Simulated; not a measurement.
**A series of single points on BaGa₂H₂**

System: BaGa₂H₂ (5 atoms in the cell).
Method: DFT PBEsol, scalar-relativistic, plane waves, PAW, no spin polarisation.

The 8 runs differ only in the geometry, by a strain of the cell at fixed fractional positions. Against run 5, the strain is εzz = η. The structure derives from an entry of the Crystallography Open Database.

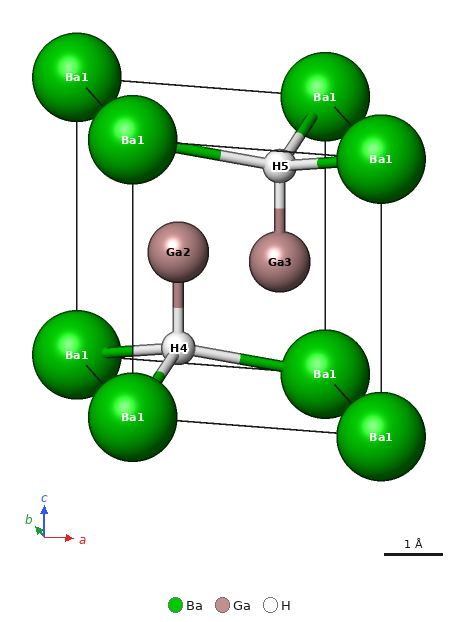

Figure 1. The structure of run 5 (ball-and-stick view of the cell of the calculation, seen slightly off an axis; atoms are numbered from 1 in the order of the input). An atom can appear more than once, as a periodic image.

### Input of run 5
```yaml
crystal:
  lattice:
    - [4.5285988553, 0.0, 0.0]
    - [-2.2642994276, 3.9218816522, 0.0]
    - [0.0, 0.0, 4.9725865]
  atoms:
    - { symbol: Ba, position: [0.0, 0.0, 0.0] }
    - { symbol: Ga, position: [0.3333333333, 0.6666666667, 0.468] }
    - { symbol: Ga, position: [0.6666666667, 0.3333333333, 0.532] }
    - { symbol: H, position: [0.3333333333, 0.6666666667, 0.1232] }
    - { symbol: H, position: [0.6666666667, 0.3333333333, 0.8768] }
basis:
  ecutwfc: 420
kpoints:
  mp_grid: { grid: [12, 12, 10] }
hamiltonian:
  xc: pbesol
scf:
  occupations: { method: gaussian, width: 0.15 }
output:
  forces: true
  stress: true
  eigenvalues: true
```

Command:
```bash
dft run input.yaml --threads 1 --pin off --max-ram 2560MiB --backend cpu --events-out ev --progress --plain --runs-dir out
```

Lattice vectors (Å) and fractional positions of run 5:
```
   4.528599    0.000000    0.000000
  -2.264299    3.921882    0.000000
   0.000000    0.000000    4.972587
Ba  0.000000  0.000000  0.000000
Ga  0.333333  0.666667  0.468000
Ga  0.666667  0.333333  0.532000
H   0.333333  0.666667  0.123200
H   0.666667  0.333333  0.876800
```

Run 2 differs from it as follows:
```diff
-    - [0.0, 0.0, 4.9725865]
+    - [0.0, 0.0, 4.6786405]
```

### Results, with one run withheld

```csv
run,strain parameter η (%),"free energy per atom, from the lowest run given (meV)",pressure (GPa)
1,−7.3892,17.40,1.72
2,−5.9113,?,?
3,−4.4335,2.03,−0.25
4,−2.9557,0.00,−1.07
5,0.0000,5.23,−2.44
6,1.4778,11.78,−3.01
7,2.9557,20.53,−3.50
8,4.4335,31.19,−3.93
```

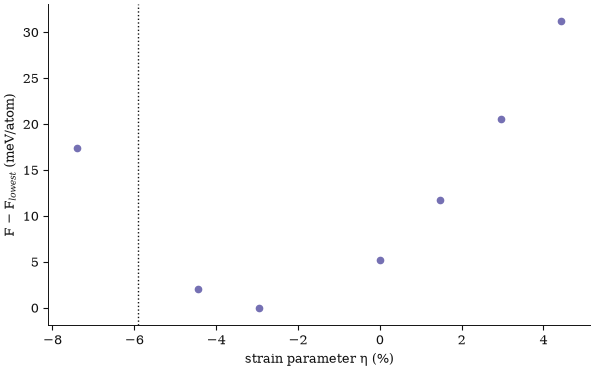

Figure 2. Free energy per atom of the runs given; the dotted line marks run 2.

Fit the runs given and predict run 2.

A cubic polynomial in the coordinate, fitted to the 7 runs given, misses them by at most 0.04 meV per atom. With x = η + 0.8445, it reads F = 2.547 + 2.622 x + 0.62736 x² − 0.018313 x³ (meV per atom). At run 2 it gives 7.75 meV per atom, and the run itself gives 7.69. The fit has its minimum at η = −2.7716 %.

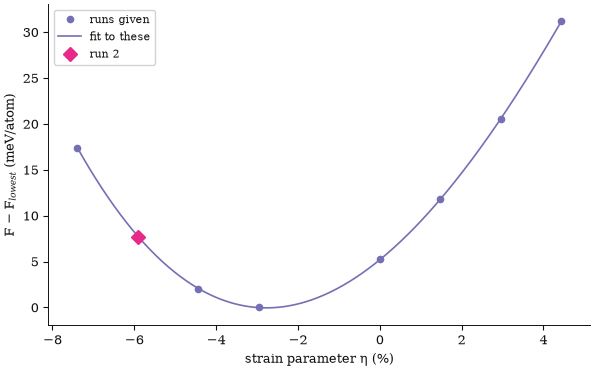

Figure 3. The fit and the withheld run.

### Output, shortened to warnings, some set-up lines, iterations and results (run 2)
```
Basis set: ecut = 420 eV, 1617 PW (Γ), exchange–correlation on 64×64×64 points (8 copies of the dense FFT grid, shifted against one another)
Symmetry: 12 space group operations
k-points: 162 of 1440
Initial density: superposition of atomic densities (neutral atoms: chi_scale 0, normalization atom), corrected by the library's trained network
[...]
SCF iter   1: F=—  HF=-13382.725882 eV  |F-HF|=—  |Δ(HF+E_count)|=         —  Δρ=5.16e-3  dr2=1.63e-2  ethr=1.77e-3  ⟨swp⟩=7.6  Hψ=19929  notcnv=0
SCF iter   2: F=—  HF=-13382.720668 eV  |F-HF|=—  |Δ(HF+E_count)|=   5.21e-3  Δρ=2.81e-3  dr2=6.28e-3  ethr=4.29e-5  ⟨swp⟩=2.2  Hψ=7928  notcnv=0
SCF iter   3: F=—  HF=-13382.718928 eV  |F-HF|=—  |Δ(HF+E_count)|=   1.74e-3  Δρ=5.86e-4  dr2=3.40e-4  ethr=1.65e-5  ⟨swp⟩=2.0  Hψ=4413  notcnv=0  defer=3
SCF iter   4: F=—  HF=-13382.718832 eV  |F-HF|=—  |Δ(HF+E_count)|=   9.63e-5  Δρ=3.76e-4  dr2=1.24e-4  ethr=8.95e-7  ⟨swp⟩=2.0  Hψ=6626  notcnv=0  defer=3
SCF iter   5: F=—  HF=-13382.718817 eV  |F-HF|=—  |Δ(HF+E_count)|=   1.49e-5  Δρ=1.35e-4  dr2=3.68e-5  ethr=3.26e-7  ⟨swp⟩=2.0  Hψ=6062  notcnv=0  defer=3
SCF iter   6: F=—  HF=-13382.718808 eV  |F-HF|=—  |Δ(HF+E_count)|=   9.01e-6  Δρ=4.12e-5  dr2=3.75e-6  ethr=9.67e-8  ⟨swp⟩=3.0  Hψ=6781  notcnv=0  defer=3
SCF iter   7: F=—  HF=-13382.718807 eV  |F-HF|=—  |Δ(HF+E_count)|=   8.87e-7  Δρ=1.15e-5  dr2=2.54e-7  ethr=9.87e-9  ⟨swp⟩=2.0  Hψ=4619  notcnv=0  defer=3
SCF iter   8: F=-13382.718807 eV  HF=-13382.718807 eV  |F-HF|=2.03e-9  |Δ(HF+E_count)|=   6.68e-8  Δρ=2.91e-6  dr2=9.75e-9  ethr=2.63e-10  ⟨swp⟩=7.8  Hψ=19555  notcnv=0
SCF 1 converged in 8 iterations: F = -13382.718807 eV  dr2 = 9.75e-9
SCF converged after 8 iterations
Free energy (F): -13382.718807 eV
Harris-Foulkes:  -13382.718807 eV  (|F-HF|=2.03e-9)
Internal energy: -13382.716570 eV  (E = F + TS)
E sigma→0 (E₀):  -13382.717689 eV
Entropy (-TS):   -0.002237 eV (-0.447 meV/atom)
Fermi energy:    8.894451 eV
--- Per-component energies (eV) ---
  E_band       = -127.755543
  E_kinetic    = 429.418580
  E_local      = -4517.694983  (includes V_loc(G=0)·N_el)
  E_nonlocal   = 908.931669
  E_hartree    = 2091.401527
  E_xc         = -323.968453
  E_vxc        = -277.940877  (∫ρ·V_xc dr)
  E_paw        = -9036.047136  (= ΣΔE_a)
  E_vpaw       = -853.266753  (= ΣTr[D̂ρ^β])
  E_aug_tail   = -0.002629  (compensation charges beyond the density's cutoff)
  E_ewald      = -2936.632535
  E_core_change = 1.877389  (= ΣΔE_core)
  E_smearing   = -0.002237  (= −TS)
  E_closure    = -0.000000  (closes the sum)
  Σ components = -13382.718807   (vs F -13382.718807, Δ=0.00e0)
--- Forces (eV/Å), atoms counted from 1 ---
  atom   1  Ba     0.00000000    -0.00000000     0.00000000
  atom   2  Ga    -0.00000000    -0.00000000     0.53854584
  atom   3  Ga     0.00000000     0.00000000    -0.53854584
  atom   4  H     -0.00000000     0.00000000    -0.63824018
  atom   5  H      0.00000000    -0.00000000     0.63824018
  max |Σ_I F_I| component: 5.55e-17 eV/Å
--- Stress (GPa, compression-positive) ---
       -1.314719       0.000000       0.000000
        0.000000      -1.314719       0.000000
        0.000000      -0.000000       4.669069
  P = ⅓ Tr σ = 0.6799 GPa (6.799 kbar)
```

Time and hardware: 8 timed runs behind this (PBEsol single point; inputs of 5 atoms) took 20 to 23 s of wall time each (median 21 s), on one thread of Arm Neoverse V1. The hosts were shared with other jobs. The program was a development build.
